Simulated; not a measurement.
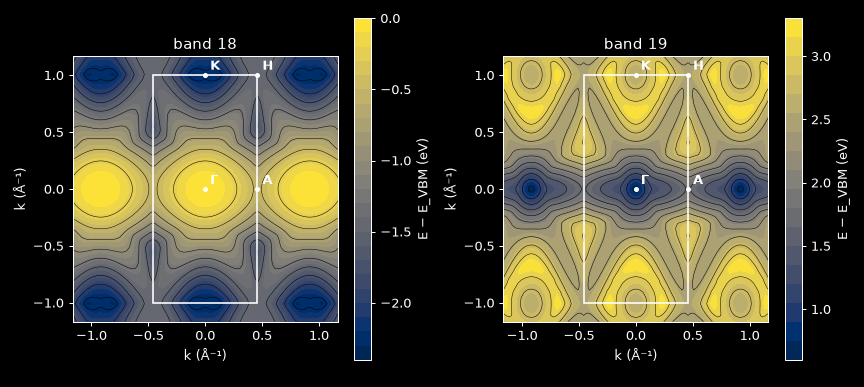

Two bands of InP (space group P6_3mc, No. 186) over the plane through Γ, A and K: the highest mostly filled and the lowest mostly empty one.

Computed with an electronic-structure code, DFT PBE, scalar-relativistic, plane waves, PAW; levels and slopes on a dense k mesh at the converged density. No spin polarisation. Mesh 30×30×16, interpolated with the band slopes. Cell and positions as given, without relaxation. The cell comes from a database of computed structures, not from a measurement.

Q: Give both levels and their distance at the named points.

A:
```
point  lower band (eV)  upper band (eV)  distance (eV)
    Γ             0.00             0.66           0.66
    A            −0.55             1.77           2.32
    K            −2.26             2.63           4.89
    H            −1.42             2.52           3.94
```

Q: Where are the band edges of the whole zone?

A: The valence band has one maximum at Γ, two bands meeting there, with masses of 0.055 and 1.07 mₑ along x, 0.055 and 1.08 mₑ along y and 1.05 mₑ along z; the conduction band has one minimum at Γ, principal masses 0.052, 0.058 and 0.058 mₑ. The gap is direct, 0.66 eV at this level of theory (semilocal functionals give gaps that are too small, and can reorder valleys that lie close).

Spin-orbit coupling, left out here, can change the gap, its kind, the place of the band edges and the masses, since the compound holds In.

The run behind this (4 atoms in its input) took 2.7 min of wall time on one thread of Arm Neoverse V2, with a peak memory of 1.1 GiB. Command: `dft run input.yaml --threads 1 --pin off --max-ram 3072MiB --backend cpu --events-out ev --progress --plain --runs-dir out`. The host was shared, and the program was a development build.
